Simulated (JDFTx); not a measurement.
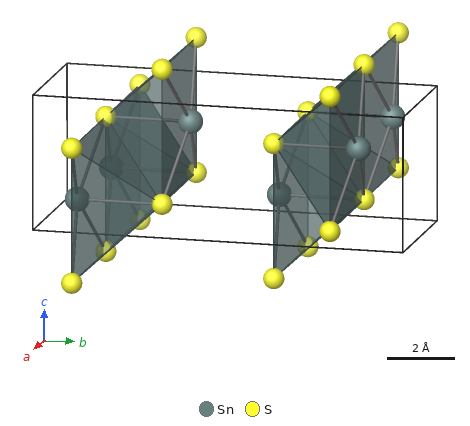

Figure 1. The structure as given in the input (polyhedral view of the cell 2 times as large as that of the calculation, set on its symmetry axes, seen slightly off an axis; polyhedra are completed across the faces of the cell).

## SnS: band-structure run

System: SnS (4 atoms in the cell).
Method: Kohn-Sham DFT of a periodic cell, PBEsol, PseudoDojo-SR-PBEsol-0.4.1-standard, no spin polarisation (JDFTx 1.7.0 (patched build)).

The structure derives from an entry of the Crystallography Open Database.

**Input**
```
lattice \
    3.9192919825     3.9192919825     0.0000000000 \
  -10.8470279554    10.8470279554     0.0000000000 \
    0.0000000000     0.0000000000     7.8933860226
coords-type Lattice
ion Sn     0.1200000000     0.8800000000     0.7500000000 1
ion Sn     0.8800000000     0.1200000000     0.2500000000 1
ion S      0.3490000000     0.6510000000     0.7500000000 1
ion S      0.6510000000     0.3490000000     0.2500000000 1

ion-species pseudo/Sn.upf
ion-species pseudo/S.upf
elec-cutoff 36 288
elec-ex-corr gga-PBEsol
elec-smearing Fermi 0.0018374661
elec-n-bands 27
electronic-minimize nIterations 30 energyDiffThreshold 1e-06
davidson-band-ratio 1.3
forces-output-coords Cartesian
include path.kpoints
symmetries none
fix-electron-density run.$VAR

dump-name bands.$VAR
dump End Ecomponents EigStats BandEigs Kpoints Forces
```

**File path.kpoints**
```
kpoint +0.0000000000 +0.0000000000 +0.0000000000 0.020000000000
kpoint +0.0565277532 +0.0565277532 +0.0000000000 0.020000000000
kpoint +0.1130555063 +0.1130555063 +0.0000000000 0.020000000000
kpoint +0.1695832595 +0.1695832595 +0.0000000000 0.020000000000
kpoint +0.2261110126 +0.2261110126 +0.0000000000 0.020000000000
kpoint +0.2826387658 +0.2826387658 +0.0000000000 0.020000000000
kpoint +0.0000000000 +0.5000000000 +0.0000000000 0.020000000000
kpoint +0.0000000000 +0.5000000000 +0.1250000000 0.020000000000
kpoint +0.0000000000 +0.5000000000 +0.2500000000 0.020000000000
kpoint +0.0000000000 +0.5000000000 +0.3750000000 0.020000000000
kpoint +0.0000000000 +0.5000000000 +0.5000000000 0.020000000000
kpoint +0.2826387658 +0.2826387658 +0.5000000000 0.020000000000
kpoint +0.2261110126 +0.2261110126 +0.5000000000 0.020000000000
kpoint +0.1695832595 +0.1695832595 +0.5000000000 0.020000000000
kpoint +0.1130555063 +0.1130555063 +0.5000000000 0.020000000000
kpoint +0.0565277532 +0.0565277532 +0.5000000000 0.020000000000
kpoint +0.0000000000 +0.0000000000 +0.5000000000 0.020000000000
kpoint +0.0000000000 +0.0000000000 +0.3750000000 0.020000000000
kpoint +0.0000000000 +0.0000000000 +0.2500000000 0.020000000000
kpoint +0.0000000000 +0.0000000000 +0.1250000000 0.020000000000
kpoint +0.0000000000 +0.0000000000 +0.0000000000 0.020000000000
kpoint -0.1666666667 +0.1666666667 +0.0000000000 0.020000000000
kpoint -0.3333333333 +0.3333333333 +0.0000000000 0.020000000000
kpoint -0.5000000000 +0.5000000000 +0.0000000000 0.020000000000
kpoint -0.4456596914 +0.5543403086 +0.0000000000 0.020000000000
kpoint -0.3913193829 +0.6086806171 +0.0000000000 0.020000000000
kpoint -0.3369790743 +0.6630209257 +0.0000000000 0.020000000000
kpoint -0.2826387658 +0.7173612342 +0.0000000000 0.020000000000
kpoint -0.2826387658 +0.7173612342 +0.1000000000 0.020000000000
kpoint -0.2826387658 +0.7173612342 +0.2000000000 0.020000000000
kpoint -0.2826387658 +0.7173612342 +0.3000000000 0.020000000000
kpoint -0.2826387658 +0.7173612342 +0.4000000000 0.020000000000
kpoint -0.2826387658 +0.7173612342 +0.5000000000 0.020000000000
kpoint -0.3261110126 +0.6738889874 +0.5000000000 0.020000000000
kpoint -0.3695832595 +0.6304167405 +0.5000000000 0.020000000000
kpoint -0.4130555063 +0.5869444937 +0.5000000000 0.020000000000
kpoint -0.4565277532 +0.5434722468 +0.5000000000 0.020000000000
kpoint -0.5000000000 +0.5000000000 +0.5000000000 0.020000000000
kpoint -0.5000000000 +0.5000000000 +0.4285714286 0.020000000000
kpoint -0.5000000000 +0.5000000000 +0.3571428571 0.020000000000
kpoint -0.5000000000 +0.5000000000 +0.2857142857 0.020000000000
kpoint -0.5000000000 +0.5000000000 +0.2142857143 0.020000000000
kpoint -0.5000000000 +0.5000000000 +0.1428571429 0.020000000000
kpoint -0.5000000000 +0.5000000000 +0.0714285714 0.020000000000
kpoint -0.5000000000 +0.5000000000 +0.0000000000 0.020000000000
kpoint +0.0000000000 +0.0000000000 +0.5000000000 0.020000000000
kpoint -0.1250000000 +0.1250000000 +0.5000000000 0.020000000000
kpoint -0.2500000000 +0.2500000000 +0.5000000000 0.020000000000
kpoint -0.3750000000 +0.3750000000 +0.5000000000 0.020000000000
kpoint -0.5000000000 +0.5000000000 +0.5000000000 0.020000000000
```

Hardware: 1 thread of Arm Neoverse V1, 24 GiB of memory available, shared host.

Launch command:
```bash
jdftx -c 1 -i bands.in -o bands.out
```

**The program's output**
```
*************** JDFTx 1.7.0 (patched build) ***************

Input parsed successfully to the following command list (including defaults):
[... the input with its defaults ...]

---------- Initializing the Grid ----------
R =
[      3.91929      3.91929            0  ]
[      -10.847       10.847            0  ]
[            0            0      7.89339  ]
unit cell volume = 671.138
G =
[   0.801571  -0.289627          0  ]
[   0.801571   0.289627         -0  ]
[         -0          0   0.796006  ]
Minimum fftbox size, Smin = [  92  92  64  ]
Chosen fftbox size, S = [  96  96  64  ]

---------- Initializing tighter grid for wavefunction operations ----------
R =
[      3.91929      3.91929            0  ]
[      -10.847       10.847            0  ]
[            0            0      7.89339  ]
unit cell volume = 671.138
G =
[   0.801571  -0.289627          0  ]
[   0.801571   0.289627         -0  ]
[         -0          0   0.796006  ]
Minimum fftbox size, Smin = [  64  64  44  ]
Chosen fftbox size, S = [  64  64  48  ]

---------- Exchange Correlation functional ----------
Initalized PBEsol GGA exchange.
Initalized PBEsol GGA correlation.

---------- Setting up pseudopotentials ----------
Width of ionic core gaussian charges (only for fluid interactions / plotting) set to 0

Reading pseudopotential file 'pseudo/Sn.upf':
  'Sn' pseudopotential, 'PBESOL' functional
  Generated using ONCVPSP code by D. R. Hamann
  14 valence electrons, 3 orbitals, 6 projectors, 1001 radial grid points, with lMax = 2
    4D    l: 2   occupation: 10.0   eigenvalue: -0.947846
    5S    l: 0   occupation:  2.0   eigenvalue: -0.389375
    5P    l: 1   occupation:  2.0   eigenvalue: -0.136297
  Core radius for overlap checks: 2.33 bohrs.

Reading pseudopotential file 'pseudo/S.upf':
  'S' pseudopotential, 'PBESOL' functional
  Generated using ONCVPSP code by D. R. Hamann
  6 valence electrons, 2 orbitals, 6 projectors, 1001 radial grid points, with lMax = 2
    3S    l: 0   occupation:  2.0   eigenvalue: -0.631879
    3P    l: 1   occupation:  4.0   eigenvalue: -0.256451
  Core radius for overlap checks: 1.58 bohrs.

Initialized 2 species with 4 total atoms.

Folded 50 k-points by 1x1x1 to 50 k-points.

---------- Setting up k-points, bands, fillings ----------
No reducable k-points.
Computing the number of bands and number of electrons
Calculating initial fillings.
nElectrons:  40.000000   nBands: 27   nStates: 50

----- Setting up reduced wavefunction bases (one per k-point) -----
average nbasis = 6924.540 , ideal nbasis = 6924.038

---------- Setting up ewald sum ----------
Optimum gaussian width for ewald sums = 2.772281 bohr.
Real space sum over 1331 unit cells with max indices [  5  5  5  ]
Reciprocal space sum over 3757 terms with max indices [  8  8  6  ]

---------- Allocating electronic variables ----------
Reading n from file 'run.n' ... done
Initializing wave functions:  linear combination of atomic orbitals
Note: number of bands (27) exceeds available atomic orbitals (26)

----------- Band structure minimization -------------
Minimization will be done independently for each quantum number.

---- Minimization of quantum number:     0  [ +0.0000000 +0.0000000 +0.0000000 ]  0.040000000 ----
BandDavidson: Iter:   0  Eband: -0.007646496450259
BandDavidson: Iter:   1  Eband: -0.022877152595634  dEband: -1.523066e-02
BandDavidson: Iter:   2  Eband: -0.026265132584885  dEband: -3.387980e-03
BandDavidson: Iter:   3  Eband: -0.026878283622202  dEband: -6.131510e-04
[... 775 lines of inner loops ...]
BandDavidson: Iter:  10  Eband: -0.036956675986239  dEband: -1.346567e-06
BandDavidson: Iter:  11  Eband: -0.036957280030147  dEband: -6.040439e-07
BandDavidson: Converged (dEband<1.000000e-06)
	FillingsUpdate:  mu: +0.299455594  nElectrons: 40.000000
WARNING: these k-points are no uniform mesh, so that mu and the fillings of partly filled bands are only those of these points: take mu from the calculation that made the density or potential.

Dumping 'bands.eigStats' ...
	eMin: -0.489990 at state 23 ( [ +0.500000 +0.500000 +0.000000 ] spin 0 )
	HOMO: +0.288712 at state 27 ( [ -0.282639 -0.282639 +0.000000 ] spin 0 )
	mu  : +0.299456
	LUMO: +0.310196 at state 44 ( [ +0.500000 +0.500000 +0.000000 ] spin 0 )
	eMax: +0.633757 at state 16 ( [ +0.000000 +0.000000 +0.500000 ] spin 0 )
	HOMO-LUMO gap: +0.021484
	Optical gap  : +0.028219 at state 40 ( [ +0.500000 +0.500000 +0.285714 ] spin 0 )
Done!
```

**Summary**

| quantity | value |
| --- | --- |
| outcome | converged |
| space group (tolerance 0.01 Å) | Cmcm (63) |
| electrons treated | 40 |
| gap on the band path | 0.58 eV |
| wall time | 2.1 min |
| peak memory | 0.26 GiB |

**Notes**

Points of doubt noted for this run: coarse mesh.
